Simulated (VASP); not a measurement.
# Cu6O5 (slab): what the fields show

```yaml
crystal:
  lattice:
    - [2.93287, 0.00000, 0.00000]
    - [-0.22975, 2.92386, 0.00000]
    - [0.00000, 0.00000, 27.88982]
  atoms:
    - { symbol: Cu, position: [0.50000, 0.00000, 0.26892] }
    - { symbol: Cu, position: [0.00000, 0.50000, 0.36135] }
    - { symbol: Cu, position: [0.50000, 0.00000, 0.45378] }
    - { symbol: Cu, position: [0.00000, 0.50000, 0.54622] }
    - { symbol: Cu, position: [0.50000, 0.00000, 0.63865] }
    - { symbol: Cu, position: [0.00000, 0.50000, 0.73108] }
    - { symbol: O, position: [0.50000, 0.50000, 0.31513] }
    - { symbol: O, position: [0.50000, 0.50000, 0.40757] }
    - { symbol: O, position: [0.50000, 0.50000, 0.50000] }
    - { symbol: O, position: [0.50000, 0.50000, 0.59243] }
    - { symbol: O, position: [0.50000, 0.50000, 0.68487] }
```

Not relaxed (largest force 0.5 eV/Å).

The calculation used VASP, Kohn-Sham DFT of a periodic cell, PBE, VASP PAW PBE potentials, recommended.

The density is the valence pseudo-density of a PAW calculation; it isn't the true density close to the nuclei.

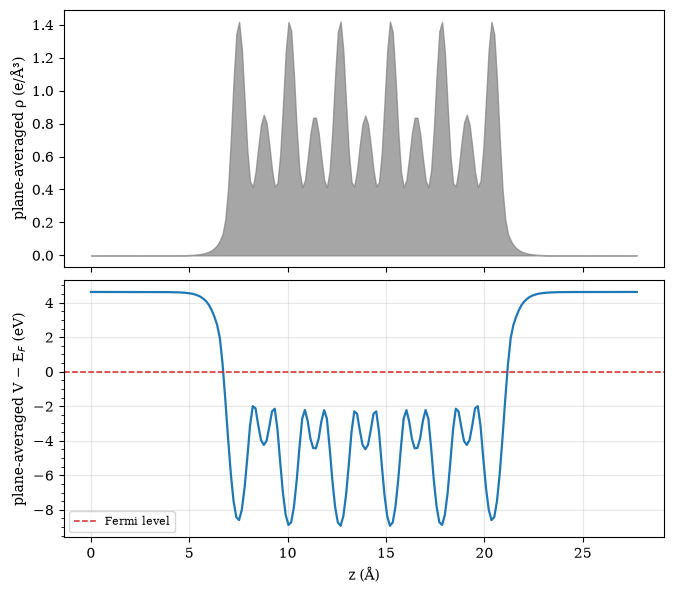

Figure 1. Plane average of the electrostatic potential energy of an electron and of the valence electron density across the slab.

Q: How far above the Fermi level of the calculation is the vacuum level?

A: 4.6 eV.

Q: How thick is the slab, and how wide the vacuum?

A: The outermost nuclei are 12.9 Å apart, in 11 atomic planes; the rest of the cell's height, 15.0 Å, is vacuum.

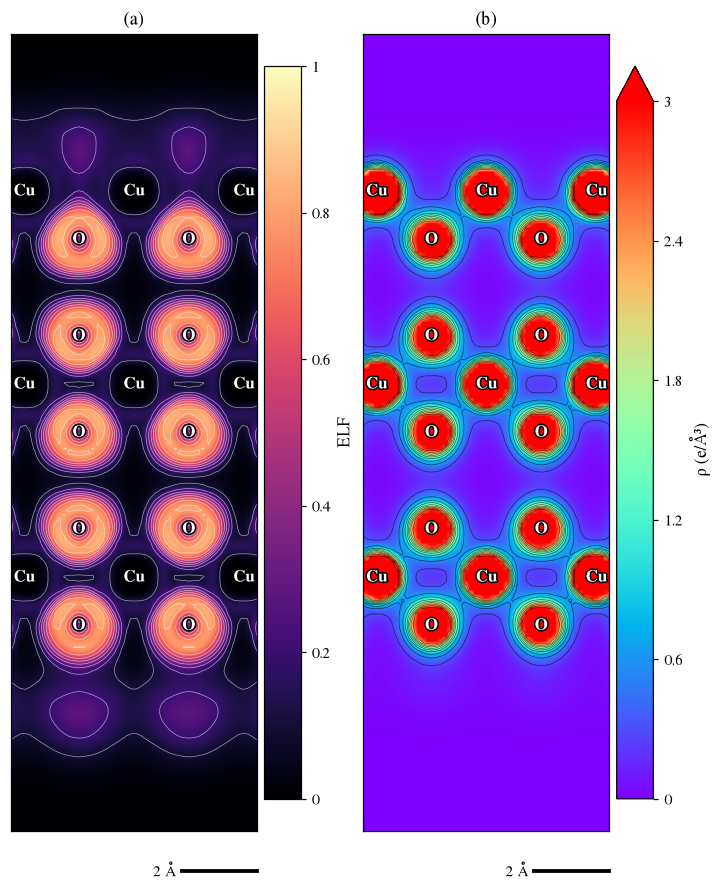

Figure 2. (a) ELF; (b) valence charge density (pseudo) on the (010) plane of the calculation cell, a cut from vacuum to vacuum.

Q: What does the map show?

A:
- The section cuts through Cu and O sites.
- Cu–O (1.95 Å): ρ at the midpoint is about 0.61 e/Å³; the ELF peaks at about 0.85 in the valence shell of O, 0.6 Å from its nucleus, and is about 0.30 at the midpoint (no localised pair shows between them).
- The density dies away to nearly zero in the vacuum.

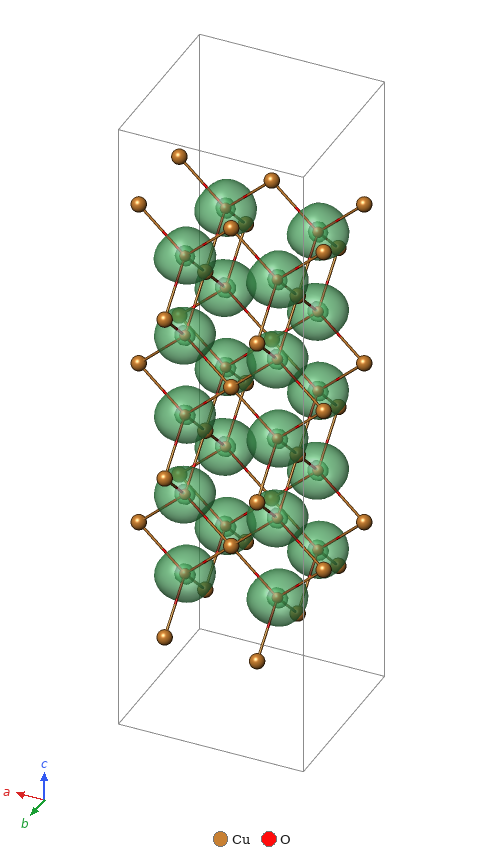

Figure 3. Isosurface of the electron localisation function at 0.65 (green), seen at an oblique angle. Only the valence region is drawn (cores and ρ < 0.01 e/Å³ removed). Sticks mark near contacts.

Q: What do the ELF domains correspond to?

A: At this value the surface marks out five regions wrapped around O (the valence shell of each), counted in one cell of 11 atoms. Counts are for one cell; the picture repeats the cell along the surface.

The VASP run behind this took 8.9 min on one MPI rank of Intel Xeon Platinum 8488C (Sapphire Rapids). The command was `mpirun -np 1 vasp_std > vasp.out`. The host was shared, so the time is rough.
